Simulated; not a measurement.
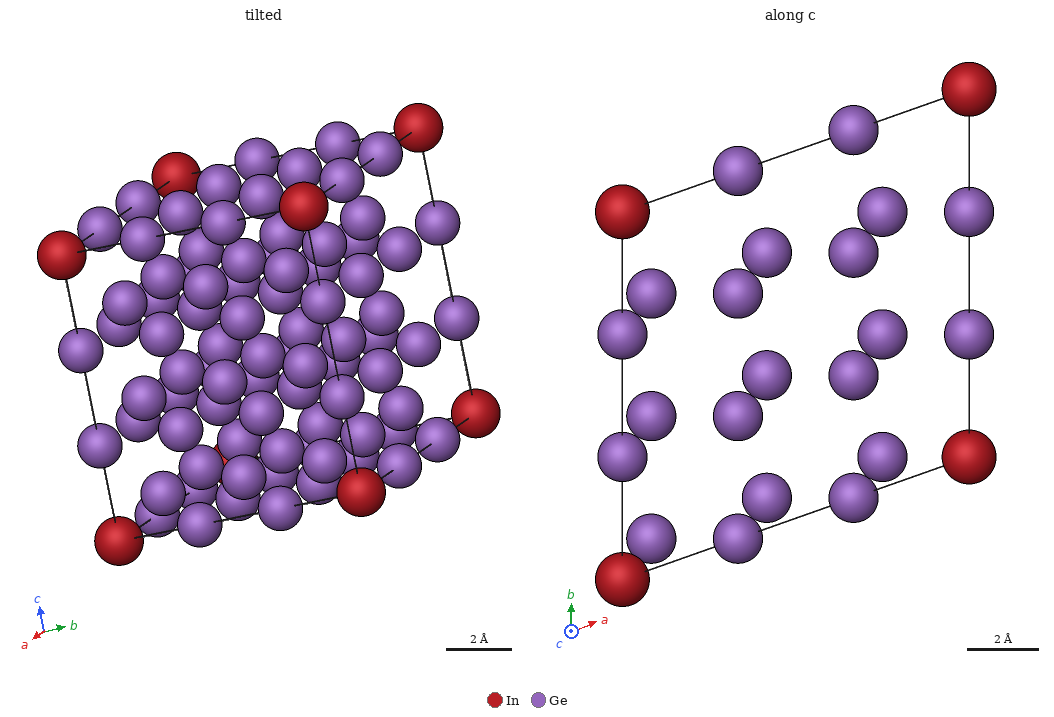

We look at a spheres-only model of the crystal slightly off an axis and along the c axis. The edges of the simulation cell are marked.

What can be read from this drawing?

It has the composition InGe₅₃. The structure has F-43m (No. 216) symmetry and a face-centred cubic lattice. It has 54 atoms to the cell (1 In, 53 Ge). Each In atom has four Ge in a tetrahedral arrangement at about 2.4 Å around it.

Origin of the cell: a measured structure from the Crystallography Open Database, repeated into a supercell with a point defect put in. Earlier steps of the study may have refined or changed the cell and positions. The program was used for an electronic-structure calculation on it.

At this level of theory the cell isn't at rest (compressed, at 4 GPa and force components up to 0.7 eV/Å), so its distances can differ from those at equilibrium, the more so the softer the solid.

The run behind this (54 atoms in its input) took 72 s of wall time on 4 threads of Arm Neoverse V2, with a peak memory of 5.8 GiB. The host was shared, so the time is rough. The program was a development build.
